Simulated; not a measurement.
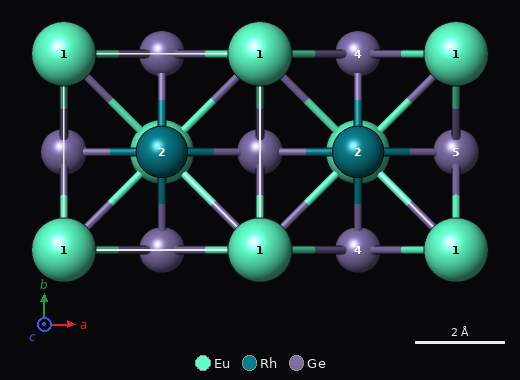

Crystalline EuGe₃Rh (set up in I4mm), before the relaxation. A ball-and-stick model of the conventional cell (2 times the calculation's cell), repeated 2 × 1 × 1 with one cell outlined, seen along the c axis. Lengths and directions refer to the drawn axes.

The run lets cell and atoms move.

These are results of Kohn-Sham DFT of a periodic cell, PBE with D4, built-in PAW, not measurements.

Input file:
```yaml
crystal:
  lattice:
    - [-2.20491697, 2.20491697, 5.03500191]
    - [2.20491697, -2.20491697, 5.03500191]
    - [2.20491697, 2.20491697, -5.03500191]
  atoms:
    - { symbol: Eu, position: [0.00195683, 0.00195683, 0.0], spin: 7.0 }
    - { symbol: Rh, position: [0.3487667, 0.3487667, 0.0], spin: 0.6 }
    - { symbol: Ge, position: [0.58653914, 0.58653914, 0.0] }
    - { symbol: Ge, position: [0.74426867, 0.24426867, 0.5] }
    - { symbol: Ge, position: [0.24426867, 0.74426867, 0.5] }
hamiltonian:
  xc: pbe
  pseudopotentials: { kind: paw }
  dispersion: d4
magnetization:
  spin_polarized: true
kpoints:
  mp_grid: { grid: [9, 9, 9] }
scf:
  occupations: { method: fermi_dirac, width: 0.05 }
output:
  forces: true
  stress: true
relax:
  f_tol: 0.01
  max_steps: 40
  cell: { stress_tol: 0.05 }
```

Launched with:
```bash
dft run input.yaml --threads 2 --pin off --max-ram 5632MiB --backend cpu --events-out ev --progress --plain --runs-dir out
```

Q: Where does the relaxation end?

A: Over 2 accepted moves (3 points after the start) the energy falls by 1.7 meV per atom. Largest force component: 0.071 eV/Å at the start, 0.0084 eV/Å at the end. The pressure goes from −1.52 to −0.01 GPa. At 1 point the geometry stayed and the basis and grid were re-selected for the new cell (energy shift of 0.1 meV per atom at most each time). The atom that moves furthest relative to the cell is Rh2 (0.009 Å along +c). By element the largest moves are Rh 0.009 Å, Ge 0.006 Å, Eu 0.001 Å. Cell: a = b 4.410 → 4.378 Å (−0.7 %), c 10.070 → 10.048 Å (−0.2 %). Volume −1.7 %. Near-neighbour distances that change, for instance: Eu1–Ge3 3.232 → 3.210 Å, Eu1–Ge4 3.289 → 3.269 Å, Ge3–Ge4 2.717 → 2.699 Å, Rh2–Ge3 2.394 → 2.381 Å. The space group stays I4mm (No. 107). The run took 2 min on 2 threads of Intel(R) Xeon(R) Platinum 8488C (Sapphire Rapids), on a shared host, peak memory 0.86 GiB.

History of the run:

```tsv
step	E − E(0), meV/atom	largest force component, eV/Å	pressure, GPa	volume, Å³/atom	note
0	0.00	0.0705	-1.52	19.583	
1	-1.77	0.0291	0.37	19.178	
2	-1.84	0.0085	-0.01	19.256	
3	-1.70	0.0084	-0.01	19.256	same geometry, new basis
```

Limits of the set-up: 4f states are treated without a Hubbard U.
